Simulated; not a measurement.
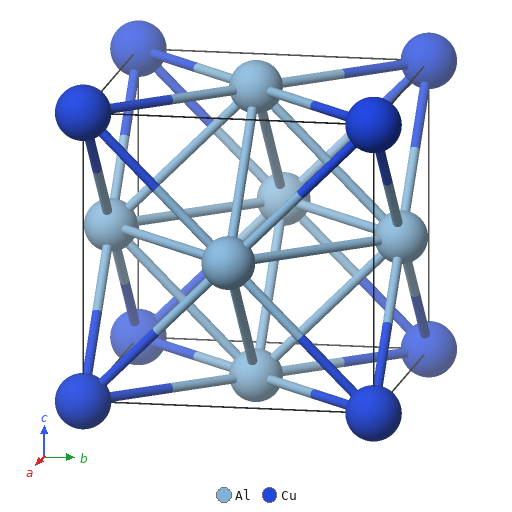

System: Al₃Cu, space group Pm-3m (No. 221). The picture shows the cell.

The given structure:
```
CELL_PARAMETERS angstrom
3.89235 0.00000 0.00000
0.00000 3.89235 0.00000
0.00000 0.00000 3.89235
ATOMIC_POSITIONS crystal
Al 0.00000 0.50000 0.50000
Al 0.50000 0.00000 0.50000
Al 0.50000 0.50000 0.00000
Cu 0.00000 0.00000 0.00000
```

Calculation: one atom of a crystal moved along a line, all else fixed, by plane-wave density functional theory with PAW datasets, free energies less that of the undisturbed cell; scalar-relativistic. Level: PBEsol, no spin polarisation.

wave cutoff 420 eV; k mesh 12×12×12; occupations Gaussian; smearing width 0.15 eV; k shift (0, 0, 0) (mesh steps); start relaxed; moved atom 1; direction (0, 0, 1) (Cartesian unit vector).

The points at displacement −0.15, −0.05, 0.1 and 0.2 follow from computed ones by symmetry.

Predict the energy change and force along the direction (sum over moved atoms) against displacement. The displacement takes the values −0.200, −0.150, −0.100, −0.050, 0.000, 0.025, 0.050, 0.075, 0.100, 0.125, 0.150, 0.175, 0.200 Å.

The energy rises on both sides of the starting structure, which is therefore the lowest of these points. The energy change is 0.0957 eV/cell at displacement −0.200 Å and 0.0957 eV/cell at 0.200 Å; the lowest computed point is at displacement 0.000 Å (0.0000 eV/cell). The force along the direction (sum over moved atoms) falls from 0.97 eV/Å at displacement −0.200 Å to −0.97 eV/Å at 0.200 Å, and changes sign near 0.000 Å. The harmonic force constant k (E = k x²/2 near the start) is 4.74 eV/Å².

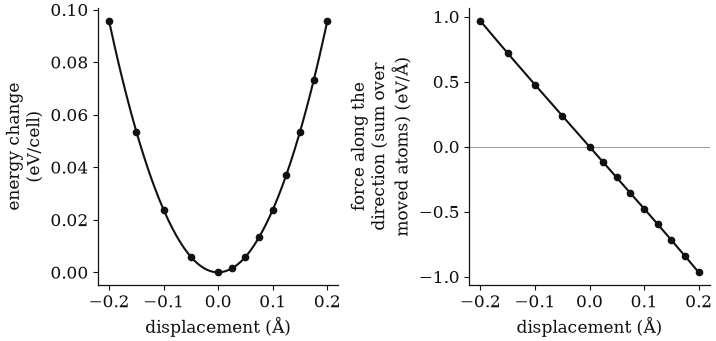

Run times: 9 of the runs behind this (PBEsol single point; inputs of 4 atoms) needed 2.3 to 15 s of wall time each (median 14 s), on one thread of AMD EPYC 9R45 (Zen 5). Launch command: `dft run input.yaml --threads 1 --pin off --max-ram 2560MiB --backend cpu --events-out ev --progress --plain --runs-dir out`. The hosts were shared with other jobs. The program was a development build.
